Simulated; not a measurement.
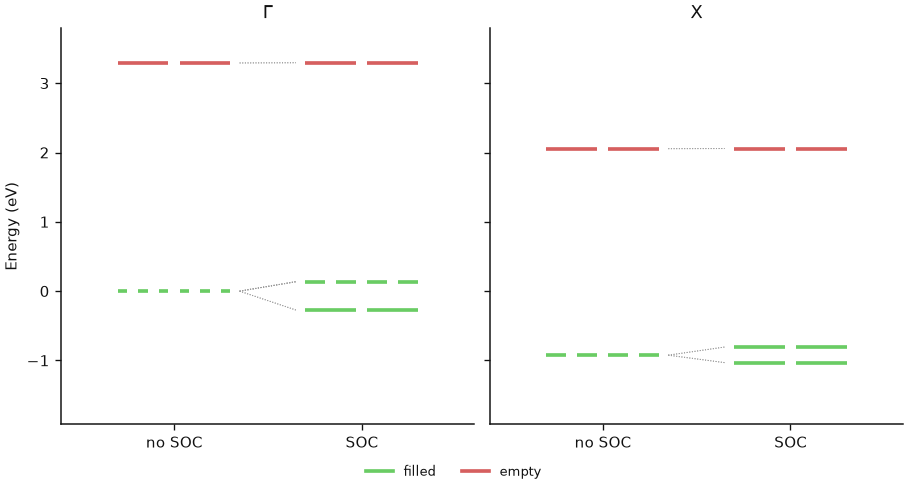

Levels at Γ and X, each bar one state with spin counted. Zero is the valence top without spin-orbit coupling, and the two sets are aligned on the mean of the six top valence states at Γ.

System: rocksalt CaSe, space group Fm-3m, 2 atoms in the primitive cell, relaxed with r2SCAN; cubic a = 5.935 Å. Run without spin-orbit coupling: PBE, built-in PAW set, 8×8×8 k mesh, 420 eV cutoff, Fermi-Dirac smearing of 0.02 eV. Run with it: PBE, built-in PAW set, 8×8×8 k mesh, 420 eV cutoff, fixed occupations. Neither carries moments.

Question: How does spin-orbit coupling split the valence top at Γ?

Answer: The threefold valence top at Γ (six states with spin) splits into a fourfold level on top and a twofold one 0.41 eV below it, the split-off level.

Question: What happens to the direct gaps?

Answer: The vertical gap goes from 3.29 to 3.16 eV at Γ and from 2.98 to 2.87 eV at X. A third of the splitting is 0.14 eV, which accounts for the change at Γ: the fourfold level rises by about that much.

Question: And the smallest gap over all k points computed?

Answer: It narrows from 2.06 eV (valence top at Γ, conduction bottom at X) to 1.92 eV.

LDA, GGA and most meta-GGA functionals understate gaps.

Of two timed runs behind this (inputs of 2 atoms), the shorter took 0.88 s of wall time and the longer 8.8 s, on 2 to 4 threads of AMD EPYC 7R43 (Zen 3) or Intel Xeon Platinum 8488C (Sapphire Rapids). Of these: PBE single point, 0.88 s on 4 threads. The hosts were shared, and the program was a development build.
